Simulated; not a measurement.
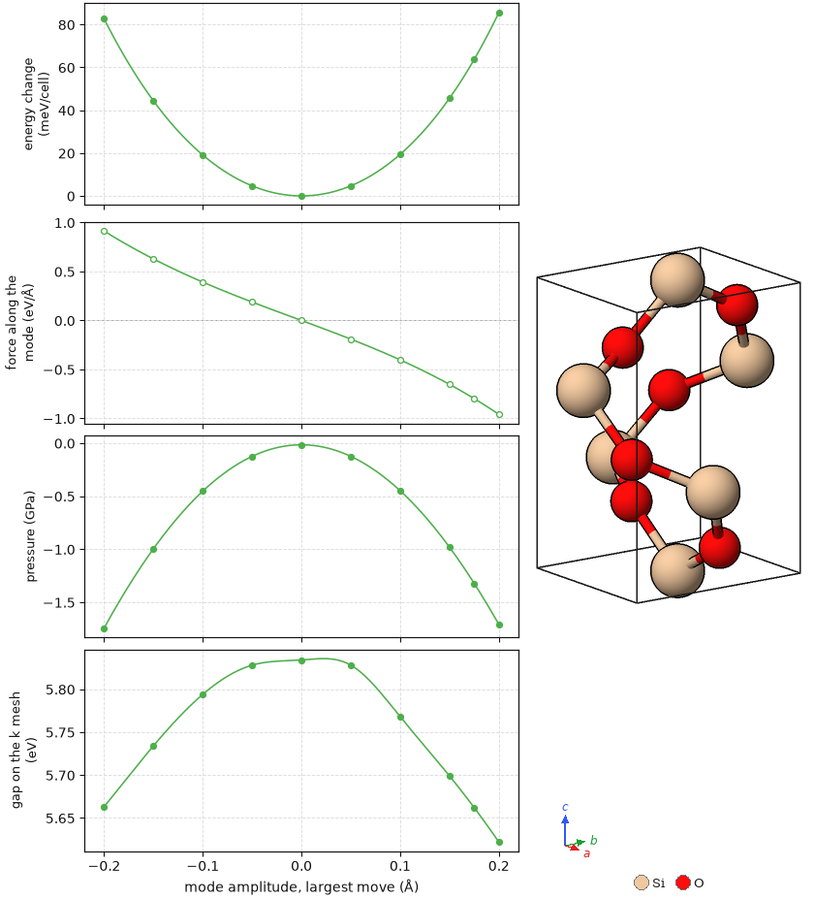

Plotted: energy change, force along the mode, pressure and gap on the k mesh against mode amplitude for SiO₂, space group P3_221 (No. 154). The cell is drawn beside the plot.

Starting cell:
```
CELL_PARAMETERS angstrom
4.91528 0.00000 0.00000
-2.45764 4.25676 0.00000
0.00000 0.00000 5.42209
ATOMIC_POSITIONS crystal
Si 0.46612 0.00000 0.66667
Si 0.00000 0.46612 0.33333
Si 0.53388 0.53388 0.00000
O 0.27398 0.41015 0.22023
O 0.58985 0.86384 0.88690
O 0.13616 0.72602 0.55356
O 0.41015 0.27398 0.77977
O 0.86384 0.58985 0.11310
O 0.72602 0.13616 0.44644
```

Displacement pattern for amplitude 1 (x, y, z for each atom, in the order of the cell):
```json
{"atom": "Si1", "x": "-0.11", "y": "0.15", "z": "0.06"}
{"atom": "Si2", "x": "0.19", "y": "0.05", "z": "-0.08"}
{"atom": "Si3", "x": "-0.05", "y": "-0.16", "z": "0.02"}
{"atom": "O4", "x": "0.37", "y": "-0.12", "z": "0.37"}
{"atom": "O5", "x": "-0.61", "y": "-0.22", "z": "0.33"}
{"atom": "O6", "x": "-0.21", "y": "0.68", "z": "-0.70"}
{"atom": "O7", "x": "-0.42", "y": "0.00", "z": "-0.11"}
{"atom": "O8", "x": "0.30", "y": "-0.68", "z": "-0.55"}
{"atom": "O9", "x": "0.52", "y": "0.28", "z": "0.66"}
```

How it was computed, with an electronic-structure code: a normal mode of the cell frozen into a crystal at growing amplitude, by plane-wave density functional theory with PAW datasets, free energies less that of the undisturbed cell, pressure positive in compression; scalar-relativistic. Level: PBE with D3(BJ), no spin polarisation.

| setting | value |
| --- | --- |
| wave cutoff | 420 eV |
| k mesh | 6×6×4 |
| occupations | Gaussian |
| smearing width | 0.05 eV |
| k shift | (0, 0, 0) (mesh steps) |
| start | relaxed |

Does the undistorted structure sit at the bottom of the curve?

Yes: the energy rises on both sides of the starting structure, which is therefore a minimum along this path.

Read off the course of the force along the mode.

It falls from 0.91 eV/Å at mode amplitude −0.200 Å to −0.96 eV/Å at 0.200 Å, and changes sign near 0.000 Å.

What does the pressure do across the range?

It goes from −1.744 GPa at mode amplitude −0.200 Å to −1.709 GPa at 0.200 Å, not monotonically, with a high of −0.016 GPa at 0.000 Å.

What happens to the gap?

It stays open and runs from 5.663 eV at mode amplitude −0.200 Å to 5.622 eV at 0.200 Å, with its largest value, 5.834 eV, at 0.000 Å.

What does the calculation give for the harmonic force constant k (E = k x²/2 near the start)?

3.72 eV/Å².

Cost: 10 of the runs behind this (PBE+D3(BJ) single point; inputs of 9 atoms) took 2.5 to 5.5 s of wall time each (median 5.3 s), on 2 threads of Intel Xeon 6975P-C (Granite Rapids). Launch command: `dft run input.yaml --threads 2 --pin off --max-ram 5120MiB --backend cpu --events-out ev --progress --plain --runs-dir out`. The hosts were shared with other jobs. The program was a development build.
